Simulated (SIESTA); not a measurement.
## A series of single points on AlCu3

System: AlCu3 (Fm-3m, 4 atoms in the cell).
Method: Kohn-Sham DFT of a periodic cell, LDA, PseudoDojo 0.4 standard, converted to PSML, no spin polarisation (SIESTA 5.4.2).

The 7 runs differ only in the geometry, by an even scaling of the cell at fixed fractional positions. The structure derives from a Materials Project entry.

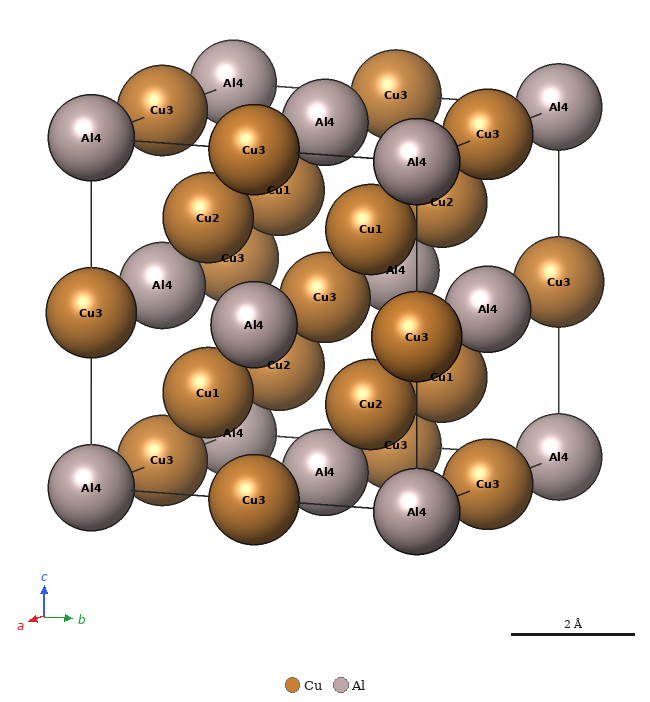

Figure 1. The structure of run 4 (spheres-only view of the cell 4 times as large as that of the calculation, set on its symmetry axes, seen slightly off an axis; atoms are numbered from 1 in the order of the input). An atom can appear more than once, as a periodic image.

**Input of run 4**
```
SystemName                      AlCu3
SystemLabel                     AlCu3
NumberOfSpecies                 2
NumberOfAtoms                   4
%block ChemicalSpeciesLabel
  1  29 Cu
  2  13 Al
%endblock ChemicalSpeciesLabel

LatticeConstant                 1.0 Ang
%block LatticeVectors
     0.0000000000     2.8880109880     2.8880109880
     2.8880109880     0.0000000000     2.8880109880
     2.8880109880     2.8880109880     0.0000000000
%endblock LatticeVectors
AtomicCoordinatesFormat         Fractional
%block AtomicCoordinatesAndAtomicSpecies
     0.7500000000     0.7500000000     0.7500000000  1  Cu
     0.2500000000     0.2500000000     0.2500000000  1  Cu
     0.5000000000     0.5000000000     0.5000000000  1  Cu
     0.0000000000     0.0000000000     0.0000000000  2  Al
%endblock AtomicCoordinatesAndAtomicSpecies

%block kgrid.MonkhorstPack
    8   0   0  0.0
    0   8   0  0.0
    0   0   8  0.0
%endblock kgrid.MonkhorstPack
XC.Functional                   LDA
XC.Authors                      PW92
PAO.BasisSize                   DZP
PAO.EnergyShift                 0.003 Ry
Mesh.Cutoff                     800 Ry
OccupationFunction              FD
ElectronicTemperature           0.05 eV
MaxSCFIterations                120
SCF.MustConverge                false
SCF.Mixer.Method                Pulay
SCF.Mixer.Weight                0.25
SCF.Mixer.History               8
SCF.DM.Tolerance                5.0e-05
SCF.H.Tolerance                 1.0e-03 eV
WriteForces                     true
Charge.Mulliken                 end
BandLinesScale                  ReciprocalLatticeVectors
%block BandLines
    1    0.000000   0.000000   0.000000  \Gamma
   12    0.500000   0.000000   0.500000  X
    6    0.500000   0.250000   0.750000  W
    4    0.375000   0.375000   0.750000  K
   13    0.000000   0.000000   0.000000  \Gamma
   11    0.500000   0.500000   0.500000  L
    8    0.625000   0.250000   0.625000  U
    4    0.500000   0.250000   0.750000  W
    9    0.500000   0.500000   0.500000  L
    8    0.375000   0.375000   0.750000  K
    1    0.625000   0.250000   0.625000  U
    4    0.500000   0.000000   0.500000  X
%endblock BandLines
%block PAO.Basis
  Cu 5
  n=3 0 2
    2.379 0.000
  n=4 0 2
    7.181 0.000
  n=3 1 2
    2.662 0.000
  n=4 1 1
    7.181
  n=3 2 2
    4.908 0.000
%endblock PAO.Basis
```

Command:
```bash
siesta < AlCu3.fdf > AlCu3.out 2>&1
```

Run 3 has the same physical settings and fractional positions; its lattice vectors (Å) are:
```
   0.000000    2.868628    2.868628
   2.868628    0.000000    2.868628
   2.868628    2.868628    0.000000
```

**Results, with one run withheld**

| run | volume per atom (Å³) | free energy per atom, from the lowest run given (meV) | pressure (GPa) |
| --- | --- | --- | --- |
| 1 | 11.321 | 5.42 | 5.43 |
| 2 | 11.562 | 0.00 | 1.81 |
| 3 | 11.803 | ? | ? |
| 4 | 12.044 | 4.63 | −4.70 |
| 5 | 12.285 | 13.81 | −7.56 |
| 6 | 12.526 | 27.00 | −10.00 |
| 7 | 12.767 | 43.90 | −12.28 |

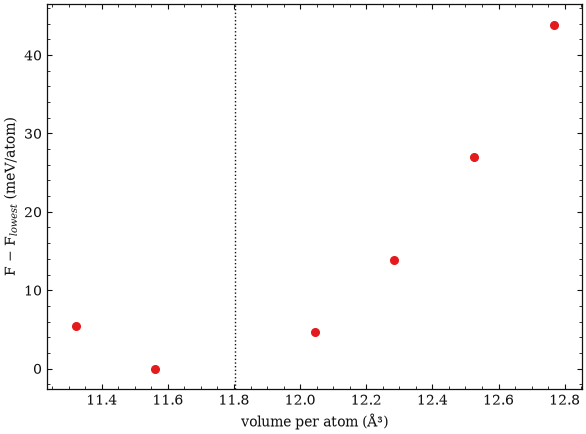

Figure 2. Free energy per atom of the runs given; the dotted line marks run 3.

What should run 3 give?

A cubic polynomial in V^(−2/3) (the Birch–Murnaghan form), fitted to the 6 runs given, misses them by at most 0.01 meV per atom. With x = V^(−2/3) − 0.19009 Å⁻², it reads F = 5.2922 − 2932.4 x + 3.6147e+05 x² − 5.0294e+05 x³ (meV per atom). At run 3 it gives −0.11 meV per atom, and the run itself gives −0.13. The slope of the fit gives a pressure −dF/dV of −1.59 GPa there, and the run prints −1.46 GPa. The two needn't agree exactly: the fit is approximate, and the printed stress carries an error of its own. The fit has its minimum at 11.687 Å³ per atom, where V d²F/dV² gives 163 GPa: the bulk modulus at this level, since symmetry fixes the shape and the positions.

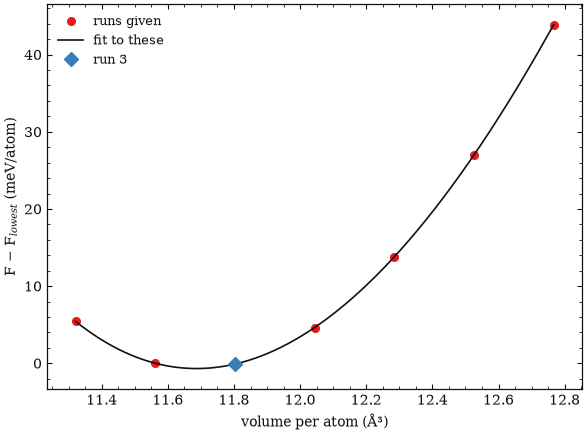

Figure 3. The fit and the withheld run.

**Some lines of the output (run 3)**
```
[...]
outcell: Cell volume (Ang**3)        :     47.2120
stepf: Fermi-Dirac step function
siesta: Etot    =    -15482.260593
siesta: FreeEng =    -15482.281838
        iscf     Eharris(eV)        E_KS(eV)     FreeEng(eV)     dDmax    Ef(eV) dHmax(eV)
siesta: E_KS(eV) =           -15530.2652
siesta: E_KS - E_eggbox =    -15530.2652
siesta: Etot    =    -15530.265207
siesta: FreeEng =    -15530.268884
siesta:         Fermi =      -3.633370
siesta: Cell volume =         47.212021 Ang**3
    Orbital volume contribution        =           4.220928 eV
```

Notes: Points of doubt noted for this run: mulliken charges of long orbitals. With a small basis of atomic orbitals these values can differ much from converged plane-wave results.

Wall time of the runs with 4 atoms in the input: LDA single point (6 runs), 2.3 to 3 min each; LDA band structure, 2.7 min. They ran on one thread of AMD EPYC 7R43 (Zen 3). The times give a sense of scale, and aren't a controlled comparison. The hosts were shared with other jobs.
